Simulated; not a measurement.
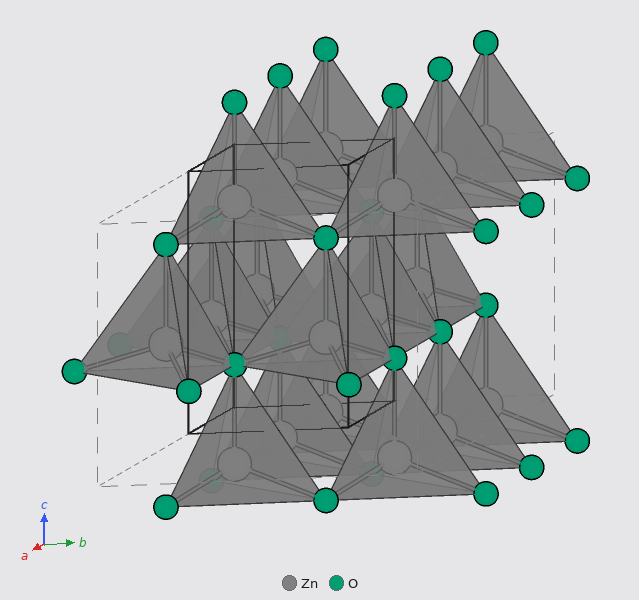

An orthographic polyhedral view of the structure, slightly off an axis. The drawing covers 3×2×1 cells, and the solid lines enclose one conventional unit cell. Some neighbours outside the box are added. Cell: a = 3.230 Å, b = 3.230 Å, c = 5.214 Å, α = 90.00°, β = 90.00°, γ = 120.00°.

Give a description of the structure.

- The stoichiometry is ZnO.
- The atoms follow space group P6_3mc (No. 186); the Bravais lattice is primitive hexagonal.
- It belongs to the family called wurtzite.
- In the cell are 2 Zn, 2 O, which makes 2 formula units.
- The polyhedra are ZnO4 tetrahedra; they share corners.
- About every Zn there are four O in a tetrahedral arrangement at about 2.0 Å. O is linked to four Zn in a tetrahedral arrangement at about 2.0 Å.
- The bonds build a three-dimensional framework.

It derives from a structure based on an entry of the Crystallography Open Database. Earlier steps of the study may have refined or changed the cell and positions. The program was used for an electronic-structure calculation on it.

A run of the PBEsol single point behind this (4 atoms in its input) needed 2.5 s on 2 threads of AMD EPYC 9R45 (Zen 5), with a peak memory of 0.45 GiB. Launch command: `dft run input.yaml --threads 2 --pin off --max-ram 5120MiB --backend cpu --events-out ev --progress --plain --runs-dir out`. The host was shared with other jobs. The program was a development build.
